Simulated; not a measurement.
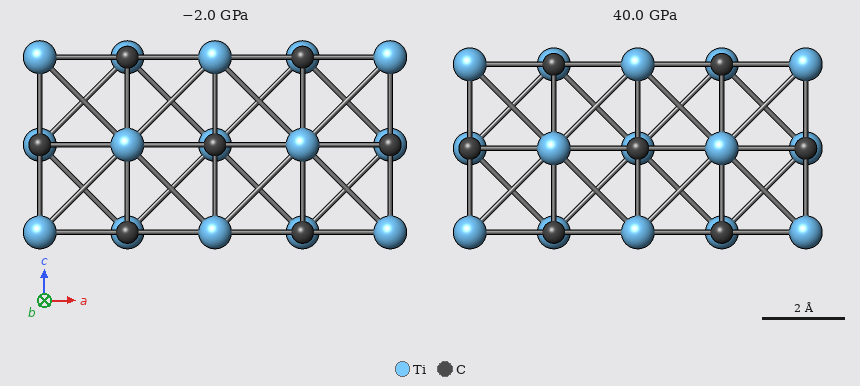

A crystal of TiC (set up in Fm-3m), relaxed (cell and atoms) at several target pressures. The picture shows the first and the last member. A ball-and-stick model of the conventional cell (4 times the calculation's cell), repeated 2 × 1 × 1 with one cell outlined, seen along the b axis. Lengths and directions refer to the drawn axes.

Computed with an electronic-structure code: DFT PBEsol, scalar-relativistic, plane waves, PAW. (plane-wave cutoff 420 eV; k-point mesh 16 × 16 × 16; occupations gaussian; smearing width 0.1 eV; no spin polarisation; cell and atoms relaxed; force threshold 0.008 eV/Å)

| pressure (GPa) | volume (Å³/atom) | a (Å) |
| --- | --- | --- |
| −2.0 | 9.968 | 4.304 |
| 0.0 | 9.892 | 4.293 |
| 2.0 | 9.818 | 4.283 |
| 5.0 | 9.713 | 4.267 |
| 10.0 | ? | ? |
| 20.0 | 9.262 | 4.200 |
| 40.0 | 8.787 | 4.127 |

### One row is withheld. What does the calculation give there?

Murnaghan's form V = V₀(1 + B′P/B₀)^(−1/B′), with V₀ = 9.892 Å³ from the row at zero pressure, fits the other rows with B₀ = 266 GPa and B′ = 3.87 (largest miss 0.002 Å³). At 10.0 GPa it gives 9.892 × (1 + 3.87 × 10.0/266)^(−1/3.87) = 9.551 Å³ per atom. The calculation gives 9.552 Å³/atom (a = 4.244 Å). The estimate is 0.001 Å³/atom too low. From the first member to the last: Ti–Ti 3.044 → 2.918 Å, C–Ti 2.152 → 2.064 Å.

The whole series:

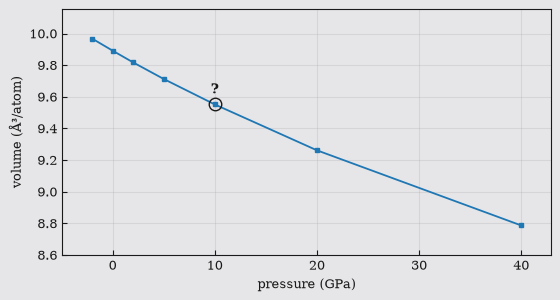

Whether another phase lies lower wasn't checked.

Run times: 7 of the runs behind this (inputs of 2 atoms) needed 5.4 to 12 s of wall time each (median 9 s), on one thread of Arm Neoverse V2 or Intel Xeon Platinum 8259CL (Skylake/Cascade Lake). Among them: PBEsol cell relaxation, 8.6 s. Launch command: `dft run input.yaml --threads 1 --pin off --max-ram 2560MiB --backend cpu --events-out ev --progress --plain --runs-dir out`. The hosts were shared, so the times are rough. The program was a development build.
